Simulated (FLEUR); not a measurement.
System: HfTc, space group Pm-3m (No. 221).

Starting cell:
```yaml
crystal:
  lattice:
    - [3.27000, 0.00000, 0.00000]
    - [0.00000, 3.27000, 0.00000]
    - [0.00000, 0.00000, 3.27000]
  atoms:
    - { symbol: Hf, position: [0.00000, 0.00000, 0.00000] }
    - { symbol: Tc, position: [0.50000, 0.50000, 0.50000] }
```

Calculation (FLEUR MaX-R8.1 (patched build s14)): all-electron LAPW DFT, no spin polarisation; energies at scaled volumes of the given cell, shape and fractions fixed, counted from the fit's minimum, third-order Birch-Murnaghan fit. Level: PBE.

k mesh 8×8×8; occupations Fermi–Dirac; smearing width 0.05 eV; potentials all electron; program settings basis FLAPW, kmax 3.8 1/bohr.

Describe the result: the energy against volume. The volume takes the values 16.43, 16.78, 17.13, 17.48, 17.83, 18.18, 18.53 Å³/atom.

A third-order Birch–Murnaghan fit gives V0 = 17.43 Å³/atom, B0 = 182 GPa and B′ = 3.5. The energy is 35.18 meV/atom at volume 16.43 Å³/atom and 36.11 meV/atom at 18.53 Å³/atom; the lowest computed point is at volume 17.48 Å³/atom (0.12 meV/atom).

| volume (Å³/atom) | energy (meV/atom) |
| --- | --- |
| 16.43 | 35.18 |
| 16.78 | 14.18 |
| 17.13 | 2.99 |
| 17.48 | 0.12 |
| 17.83 | 5.16 |
| 18.18 | 17.23 |
| 18.53 | 36.11 |

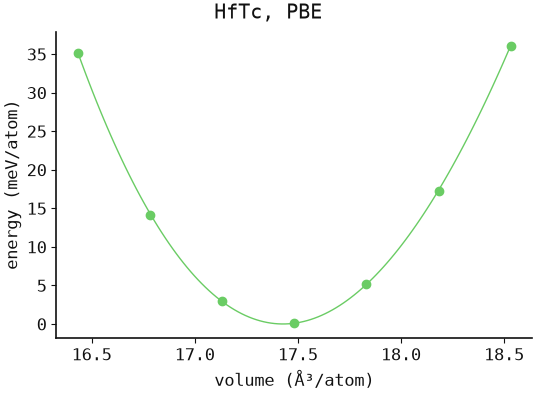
